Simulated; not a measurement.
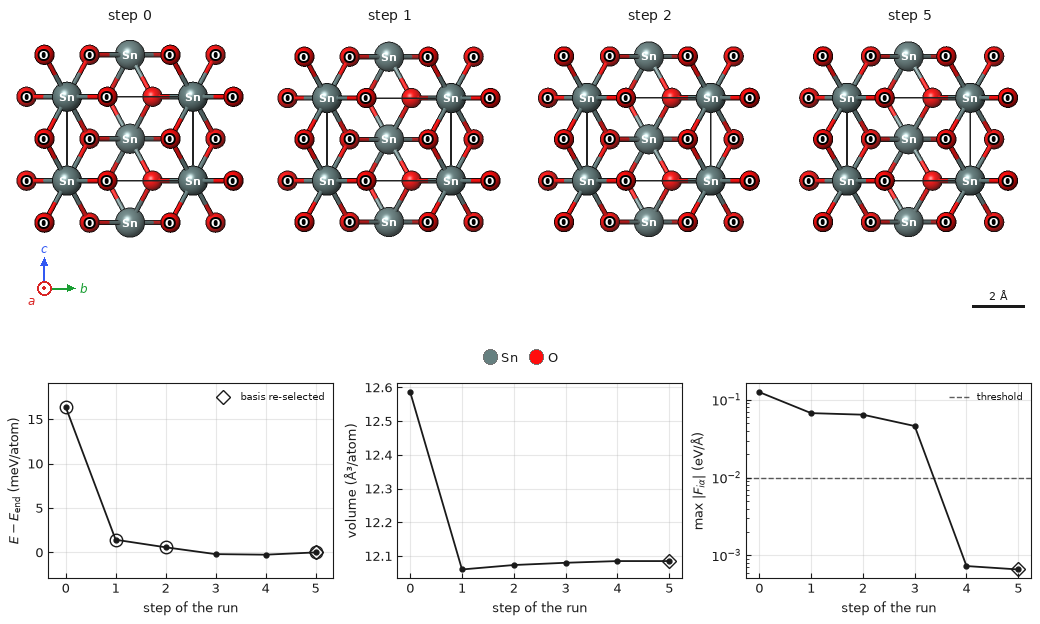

Frames of a relaxation of a crystal of SnO₂ (set up in Pnnm), marked on the history of the run. The picture is a ball-and-stick view of the cell of the calculation, seen along the a axis.

The run lets cell and atoms move.

Level of theory: Kohn-Sham DFT of a periodic cell, r2SCAN, built-in PAW.

The input:
```yaml
crystal:
  lattice:
    - [4.788004, 0.0, 0.0]
    - [0.0, 4.866582, 0.0]
    - [0.0, 0.0, 3.240898]
  atoms:
    - { symbol: Sn, position: [0.0, 0.0, 0.0] }
    - { symbol: Sn, position: [0.5, 0.5, 0.5] }
    - { symbol: O, position: [0.708145, 0.678958, 0.0] }
    - { symbol: O, position: [0.208145, 0.821042, 0.5] }
    - { symbol: O, position: [0.791855, 0.178958, 0.5] }
    - { symbol: O, position: [0.291855, 0.321042, 0.0] }
hamiltonian:
  xc: r2scan
  pseudopotentials: { kind: paw }
kpoints:
  mp_grid: { grid: [6, 6, 8] }
scf:
  occupations: { method: fermi_dirac, width: 0.05 }
output:
  forces: true
  stress: true
  eigenvalues: true
relax:
  f_tol: 0.01
  max_steps: 40
  cell: { stress_tol: 0.05 }
```

Command:
```bash
dft run input.yaml --threads 2 --pin off --max-ram 5632MiB --backend cpu --events-out ev --progress --plain --runs-dir out
```

Question: What happens along the run?

Answer: The largest moves relative to the cell, 0.097 Å, are those of O atoms. Sn stays in place. Cell: a 4.788 → 4.760 Å (−0.6 %), b 4.867 → 4.760 Å (−2.2 %), c 3.241 → 3.201 Å (−1.2 %). Volume −4.0 %. Near-neighbour distances that change, for instance: O–Sn 2.096 → 2.059 Å. The space group (tolerance 0.01 Å) goes from Pnnm (No. 58) to P4_2/mnm (No. 136). Over 4 accepted moves (5 points after the start) the energy falls by 16.4 meV per atom. The largest force component goes from 0.13 to 0.00066 eV/Å. Pressure: −8.19 GPa at the start and 0.02 GPa at the end. The SCF was repeated once at an unchanged geometry on a basis and grid sized afresh for the cell, which shifted the energy by 0.3 meV per atom at most. The run took 66 s on 2 threads of Intel(R) Xeon(R) Processor @ 2.70GHz (shared host), peak memory 0.66 GiB. Energy changes below include the shifts from bases selected anew. From step 0 to 1: O atoms move most (0.02 Å), volume −4.2 %, energy −15.0 meV per atom. From step 1 to 2: O atoms move most (0.02 Å), volume +0.1 %, energy −0.9 meV per atom. From step 2 to 5: O atoms move most (0.06 Å), energy −0.6 meV per atom.

```tsv
step	E − E(0), meV/atom	largest force component, eV/Å	pressure, GPa	volume, Å³/atom	note
0	0.00	0.1258	-8.19	12.586	
1	-14.96	0.0675	0.29	12.060	
2	-15.82	0.0645	0.12	12.073	
3	-16.59	0.0461	0.01	12.080	
4	-16.65	0.0007	0.01	12.085	
5	-16.39	0.0007	0.02	12.085	same geometry, new basis
```
